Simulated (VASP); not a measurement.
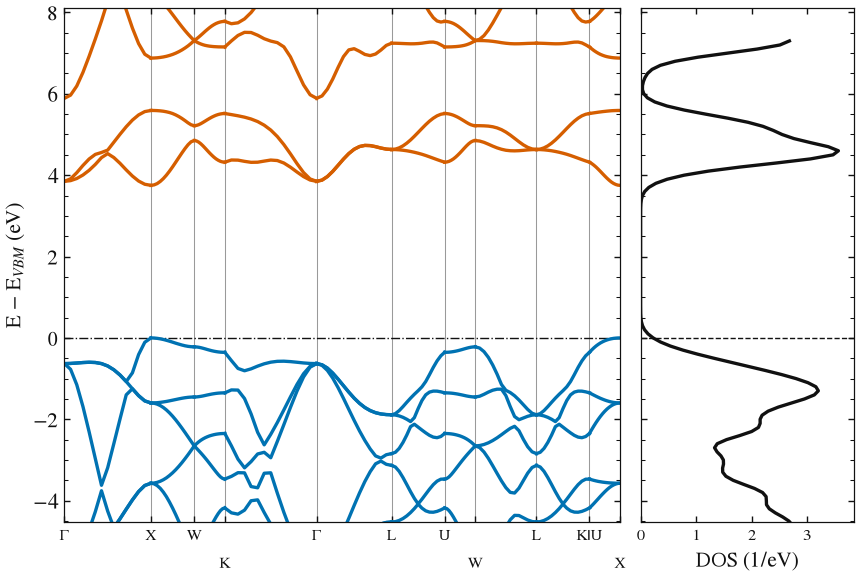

Band structure and density of states. Energies are counted from the top of the valence band. The DOS curve is built from the levels of the k mesh with Gaussians 0.55 eV wide, which also blur the band edges; ripples of that width can come from the mesh.

This input was run:

POSCAR:
```
HfO2
1.0
    0.0000000000      2.5093900000      2.5093900000
    2.5093900000      0.0000000000      2.5093900000
    2.5093900000      2.5093900000      0.0000000000
Hf O
1 2
Direct
    0.0000000000      0.0000000000      0.0000000000
    0.7500000000      0.7500000000      0.7500000000
    0.2500000000      0.2500000000      0.2500000000
```

INCAR.step1:
```
PREC     = Accurate       # precision mode
ENCUT    = 520            # plane-wave cutoff, eV
EDIFF    = 1E-6           # SCF threshold, eV
ISMEAR   = 0              # smearing method
SIGMA    = 0.02           # smearing width, eV
LREAL    = False          # projectors in reciprocal space
LASPH    = True           # aspherical terms in the spheres
NELM     = 80             # most SCF steps
ALGO     = Fast           # electronic algorithm
ISIF     = 2              # what is computed and relaxed
LWAVE    = False          # write WAVECAR
LCHARG   = True           # write CHGCAR
LMAXMIX  = 4              # l up to which the mixer works
GGA      = PS             # functional
NBANDS   = 18             # bands
```

KPOINTS.step1:
```
Automatic mesh
0
Gamma
  8 8 8
```

INCAR.step2:
```
PREC     = Accurate       # precision mode
ENCUT    = 520            # plane-wave cutoff, eV
EDIFF    = 1E-6           # SCF threshold, eV
ISMEAR   = 0              # smearing method
SIGMA    = 0.05           # smearing width, eV
LREAL    = False          # projectors in reciprocal space
LASPH    = True           # aspherical terms in the spheres
NELM     = 80             # most SCF steps
ALGO     = Fast           # electronic algorithm
ISIF     = 2              # what is computed and relaxed
LWAVE    = False          # write WAVECAR
LCHARG   = False          # write CHGCAR
LMAXMIX  = 4              # l up to which the mixer works
GGA      = PS             # functional
NBANDS   = 18             # bands
ICHARG   = 11             # starting density
```

KPOINTS.step2:
```
path GXWKGLUWLK,UX
15
line-mode
reciprocal
 0.0000000000  0.0000000000  0.0000000000  G
 0.5000000000  0.0000000000  0.5000000000  X

 0.5000000000  0.0000000000  0.5000000000  X
 0.5000000000  0.2500000000  0.7500000000  W

 0.5000000000  0.2500000000  0.7500000000  W
 0.3750000000  0.3750000000  0.7500000000  K

 0.3750000000  0.3750000000  0.7500000000  K
 0.0000000000  0.0000000000  0.0000000000  G

 0.0000000000  0.0000000000  0.0000000000  G
 0.5000000000  0.5000000000  0.5000000000  L

 0.5000000000  0.5000000000  0.5000000000  L
 0.6250000000  0.2500000000  0.6250000000  U

 0.6250000000  0.2500000000  0.6250000000  U
 0.5000000000  0.2500000000  0.7500000000  W

 0.5000000000  0.2500000000  0.7500000000  W
 0.5000000000  0.5000000000  0.5000000000  L

 0.5000000000  0.5000000000  0.5000000000  L
 0.3750000000  0.3750000000  0.7500000000  K

 0.6250000000  0.2500000000  0.6250000000  U
 0.5000000000  0.0000000000  0.5000000000  X
```

System: fluorite-type HfO2, space group Fm-3m (No. 225), 3 atoms in the primitive cell.

Method: PBEsol, VASP PAW PBE potentials, release 64 (Hf_pv, O), no spin polarisation, no spin-orbit coupling, 8×8×8 k mesh, 520 eV cutoff, Gaussian smearing of 0.02 eV (VASP).

**Read off the fundamental gap and say whether it is direct.**

The bands leave a gap. The gap along this path is 3.75 eV and direct: both edges lie at X. At Γ the lowest conduction band lies only 0.10 eV higher.

**How many bands meet at the valence-band top?**

The top valence level at X is a single band, not degenerate (spin aside).

**How much do the top valence band and the lowest conduction band disperse along the path?**

The top valence band spans 1.9 eV and the lowest conduction band 1.1 eV.

The PAW data sets were made with another functional. Spin-orbit coupling is left out, which matters for Hf. LDA, GGA and most meta-GGA functionals understate gaps. The usual form of HfO2 is monoclinic (baddeleyite). The cell was derived from a database entry in an earlier step, so it needn't be the measured one.

The PBEsol band structure behind this (3 atoms in its input) needed 74 s on one MPI rank of Intel Xeon Platinum 8259CL (Skylake/Cascade Lake). Command: `mpirun -np 1 vasp_std > vasp.out`. The host was shared with other jobs.
